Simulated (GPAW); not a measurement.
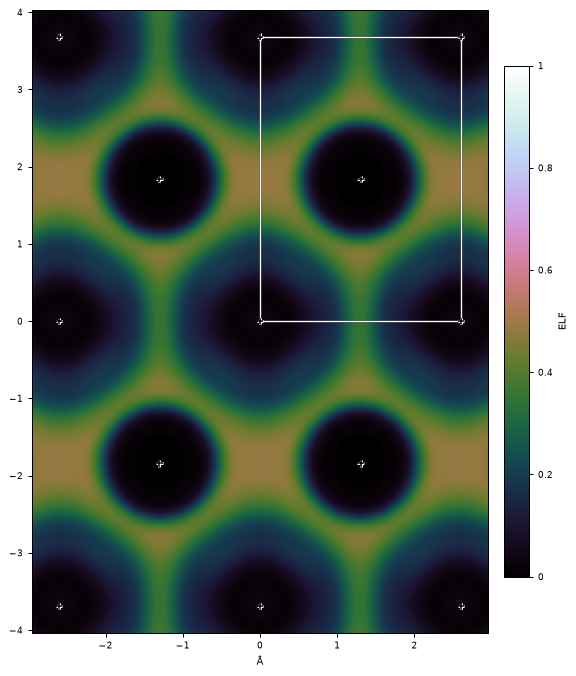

The ELF on a plane through atoms (crosses mark nuclei in the plane).

Level of theory: Kohn-Sham DFT of a periodic cell, PBE, GPAW PAW data sets (gpaw-data 1.2.1) (GPAW).

Candidates:
A. GaP, a = 3.89 Å, b = 3.89 Å, c = 19.29 Å, α = 90.00°, β = 90.00°, γ = 120.00°. Space group R-3m; a structure from a database of computed crystals, not necessarily the ambient phase.
B. AgO, a = 4.82 Å, b = 4.82 Å, c = 4.82 Å, α = 90.00°, β = 90.00°, γ = 90.00°. Space group F-43m; computed pressure about 18 GPa in this cell.
C. BeCo, a = 2.61 Å, b = 2.61 Å, c = 2.61 Å, α = 90.00°, β = 90.00°, γ = 90.00°. Space group Pm-3m; spin-polarised.

**Which candidate gave the map?**

Candidate C: BeCo on the (011) plane of the conventional cell, which holds Co and Be. Be–Co (2.26 Å): the ELF is about 0.30 at the midpoint (no localised pair shows between them).

Run times: 3 timed runs behind this (PBE single point; inputs of 2 to 4 atoms) needed 28 s to 2.1 min of wall time each, on one thread of various Arm Neoverse and Intel Xeon processors. The hosts were shared with other jobs, which can slow a run.
